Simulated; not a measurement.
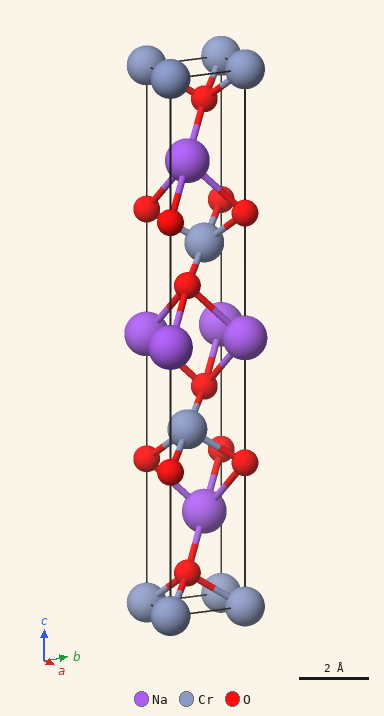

Ball-and-stick drawing of the structure, looking slightly off an axis. The lines enclose the conventional unit cell; boundary atoms appear with their images.

Bonding distances used: Cr–O up to 2.54 Å, Na–O up to 2.96 Å (cut-off distances).

**Determine the stoichiometry.**

NaCrO$_{2}$. The cell holds 3 Na, 3 Cr, 6 O, counting shared atoms by their share.

**What kind of lattice is this?**

Rhombohedral (trigonal R) lattice; the crystal system is trigonal.

**Which of the 230 space groups is it?**

R-3m (No. 166), with Na on 3b, Cr on 3a and O on 6c.

**What kind of network do the bonds form?**

With all bonds counted the structure is a three-dimensional framework. Leaving out the bonds to Na, what remains is CrO2 layers parallel to (001).

The structure was taken from a structure listed in the Materials Project. The geometry was optimised with the program, DFT r2SCAN, scalar-relativistic, plane waves, PAW.

Cost: the r2SCAN cell relaxation behind this (4 atoms in its input) needed 1.7 min of wall time on one thread of Arm Neoverse V1. Command: `dft run input.yaml --threads 1 --pin off --max-ram 2560MiB --backend cpu --events-out ev --progress --plain --runs-dir out`. The host was shared, and the program was a development build.
